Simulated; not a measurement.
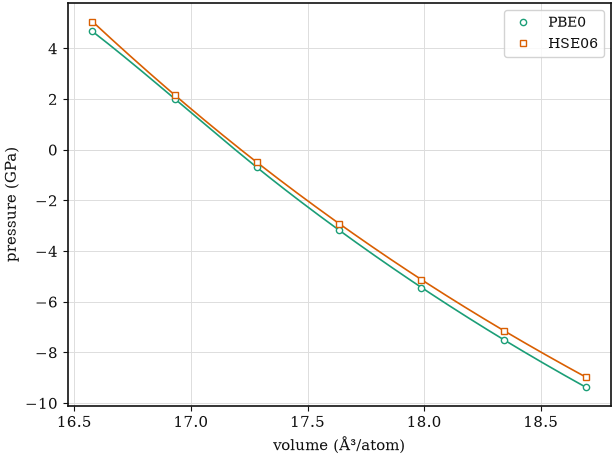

Plotted: pressure against volume, with one curve for each functional, for Ti (space group P6_3/mmc).

Method: plane-wave DFT, no spin polarisation; energies at scaled volumes of the given cell, shape and fractions fixed, counted from the fit's minimum, third-order Birch-Murnaghan fit. All runs: no spin polarisation.

- k mesh: 6×6×4
- occupations: Fermi–Dirac
- smearing width: 0.05 eV
- potentials: built-in PAW
- wave cutoff: 420 eV
- density cutoff: 1680 eV

> Order the curves by fitted bulk modulus, smallest first.

HSE06 126.0, PBE0 130.8 GPa.

> For PBE0: read off the course of the pressure.

It falls from 4.67 GPa at volume 16.58 Å³/atom to −9.38 GPa at 18.69 Å³/atom, and changes sign near 17.19 Å³/atom.

> For HSE06: how does the pressure vary with volume?

It falls from 5.06 GPa at volume 16.58 Å³/atom to −8.98 GPa at 18.69 Å³/atom, and changes sign near 17.22 Å³/atom.

Keep in mind: coarse k mesh; the atomic fractions, and in a volume scan the shape, are frozen while scaling, which makes layered, chain and framework solids too stiff.

Timing: 16 timed runs behind this (inputs of 2 atoms) took 17 s to 3.5 min of wall time each (median 26 s), on 2 threads of AMD EPYC 7R13 (Zen 3), plus one NVIDIA H100 GPU for 14 of the runs. The hosts were shared, so the times are rough. The program was a development build.
